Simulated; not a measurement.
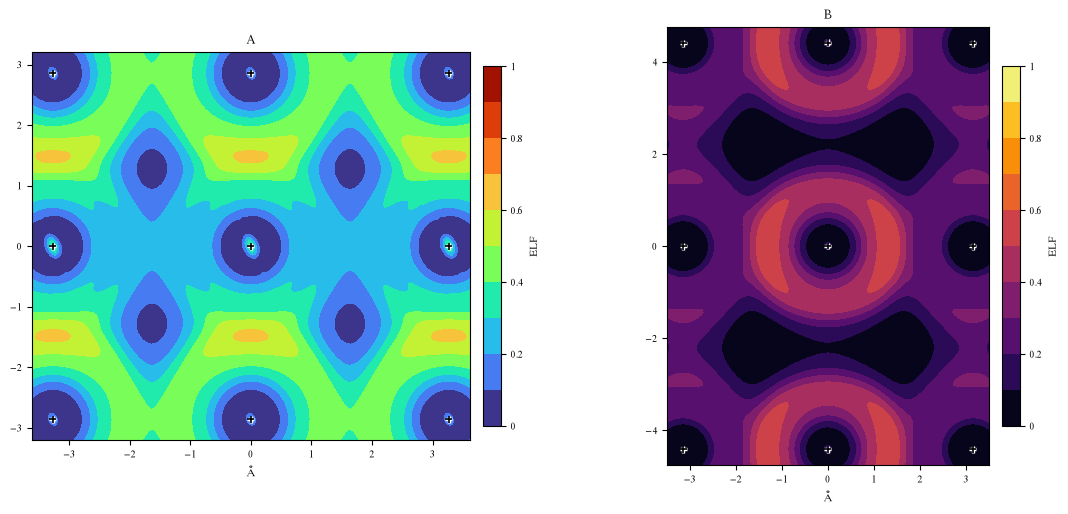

The electron localisation function of 2 systems, each on a plane through atoms (crosses mark nuclei in the plane).

Computed with DFT PBE, scalar-relativistic, plane waves, PAW.

System 1: InSb, the (11̄0) plane of the standardised cell. Space group Pmm2; a point of a scan over the structure, not its minimum; a structure from a database of computed crystals, not necessarily the ambient phase; changed on purpose from its base cell (shift of Sb2 along [0 0 1], its symmetry partners moved alike: +0.000 A in the relaxed cell; volume per atom at fixed shape 30.5710); PAW files of the earlier set (soft_1).

```
In Sb
1.0
     0.00000    0.00000    3.11808
     3.11813    0.00000    0.00000
     0.00000    6.28866    0.00000
In Sb
1 1
Cartesian
  1.5591 0.0000 1.5590
  1.5591 3.1443 1.5641
```

System 2: GaSb, the (010) plane of the conventional cell. Space group Immm; a point of a scan over the structure, not its minimum; a structure from a database of computed crystals, not necessarily the ambient phase; PAW files of the earlier set (soft_1).

```
Ga Sb
1.0
     3.26938    0.00000    0.00000
     0.00000    5.14349    0.00000
     0.00000    0.00000    5.71473
Ga Sb
2 2
Direct
  0.00000 0.00000 0.00000
  0.50000 0.50000 0.50000
  0.00000 0.00000 0.50000
  0.50000 0.50000 0.00000
```

> Match each panel to its system.

Panel A is system 2, GaSb: the plane holds Ga and Sb. Ga–Sb (2.86 Å): the ELF peaks at about 0.60 between the atoms. Panel B is system 1, InSb: the plane holds In and Sb. In–Sb (3.14 Å): the ELF is about 0.50 at the midpoint.

Of two timed runs behind this (PBE single point; inputs of 2 atoms), the shorter took 19 s of wall time and the longer 26 s, on 2 threads of Arm Neoverse V1 or Intel Xeon Platinum 8488C (Sapphire Rapids). Launch command: `dft run input.yaml --threads 2 --pin off --max-ram 4096MiB --backend cpu --events-out ev --progress --plain --runs-dir out`. The hosts were shared, so the times are rough. The program was a development build.
